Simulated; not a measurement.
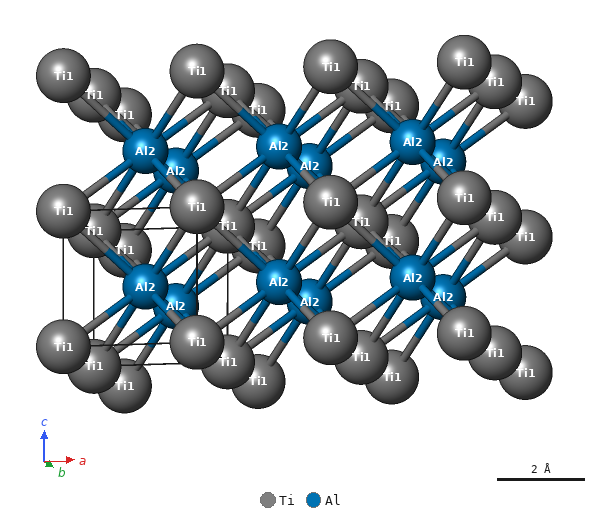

This is a symmetric starting cell of TiAl. A ball-and-stick model of the cell of the calculation, repeated 3 × 2 × 2 with one cell outlined, seen from a free direction.

Computed with DFT PBE, scalar-relativistic, plane waves, PAW. Set-up: plane-wave cutoff 420 eV; k-point mesh 14 × 14 × 14; occupations gaussian; smearing width 0.1 eV; no spin polarisation.

The variant: All lengths are scaled by +2.4 % (volume +7.5 %), the atoms keeping their fractional coordinates. No relaxation follows. The starting cell wasn't computed here and needn't be at equilibrium, so pressure and forces aren't due to the change alone.

Input
```yaml
crystal:
  lattice:
    - [3.2567921148, 0.0, 0.0]
    - [0.0, 3.2567921148, 0.0]
    - [0.0, 0.0, 3.2567921148]
  atoms:
    - { symbol: Ti, position: [0.0, 0.0, 0.0] }
    - { symbol: Al, position: [0.5, 0.5, 0.5] }
basis:
  ecutwfc: 420
kpoints:
  mp_grid: { grid: [14, 14, 14] }
hamiltonian:
  xc: pbe
scf:
  occupations: { method: gaussian, width: 0.1 }
output:
  forces: true
  stress: true
  eigenvalues: true
```

Launched with:
```bash
dft run input.yaml --threads 1 --pin off --max-ram 1331MiB --backend cpu --events-out ev --progress --plain --runs-dir out
```

### Predict the response.

Near-neighbour distances before and after: Al–Ti 2.753 → 2.820 Å. The space group stays Pm-3m (No. 221). The pressure is −6.4 GPa (not all of it need come from the change, since the unchanged cell can be under pressure at this level too). All forces vanish by symmetry.

The changed structure in the same view:

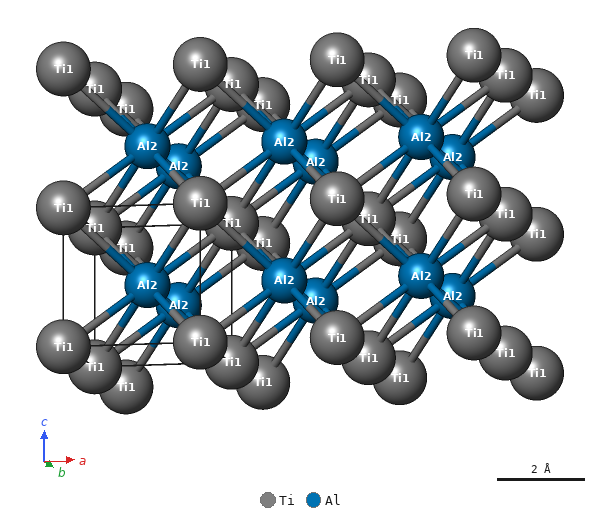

Cost: the PBE single point behind this (2 atoms in its input) took 3.1 s (wall time) on one thread (processor not recorded). The program was a development build.
